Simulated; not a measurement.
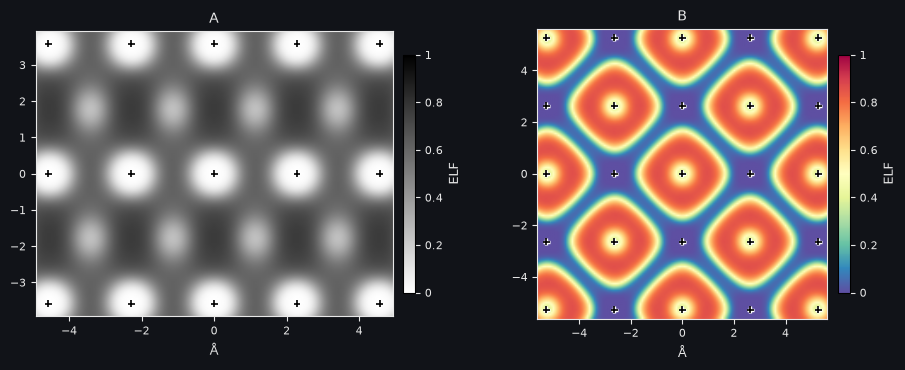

The ELF of 2 systems, each on a plane through atoms (crosses mark nuclei in the plane).

These are results of Kohn-Sham DFT of a periodic cell, r2SCAN with D3(BJ), all-electron PAW datasets made for the crystal, not measurements.

System 1: Be, the (010) plane of the conventional cell. Space group P6₃/mmc; computed pressure about −6 GPa in this cell; the program warned that a starting moment wasn't kept; spin-polarised, but the moments vanished.

```xyz
2
Lattice="2.2853 0.0000 0.0000 -1.1426 1.9791 0.0000 0.0000 0.0000 3.5842" Properties=species:S:1:pos:R:3 pbc="T T T"
Be    1.1427    0.6597    2.6882
Be    0.0000    1.3194    0.8961
```

System 2: LiBr, the (001) plane of the conventional cell. Space group Fm-3m; computed pressure about 3 GPa in this cell.

```
Br Li
1.0
     5.27181    0.00000    0.00000
     0.00000    5.27181    0.00000
     0.00000    0.00000    5.27181
Br Li
4 4
Cartesian
  2.6359 0.0000 0.0000
  0.0000 2.6359 0.0000
  0.0000 0.0000 2.6359
  2.6359 2.6359 2.6359
  0.0000 0.0000 0.0000
  2.6359 2.6359 0.0000
  2.6359 0.0000 2.6359
  0.0000 2.6359 2.6359
```

**Which map belongs to which system?**

Panel A is system 1, Be: the plane holds Be. Be–Be (2.29 Å): the ELF peaks at about 0.60 between the atoms. Panel B is system 2, LiBr: the plane holds Br and Li. Li–Br (2.64 Å): the ELF is about 0.80 at the midpoint; a closed-shell, largely ionic contact.

Run times: of two timed runs behind this (inputs of 2 atoms), the shorter needed 2.5 s of wall time and the longer 4.9 s, on one thread of Intel Xeon 6975P-C (Granite Rapids) or Intel Xeon Platinum 8559C (Emerald Rapids). Launch command: `dft run input.yaml --threads 1 --pin off --max-ram 2560MiB --backend cpu --events-out ev --progress --plain --runs-dir out`. The hosts were shared with other jobs. The program was a development build.
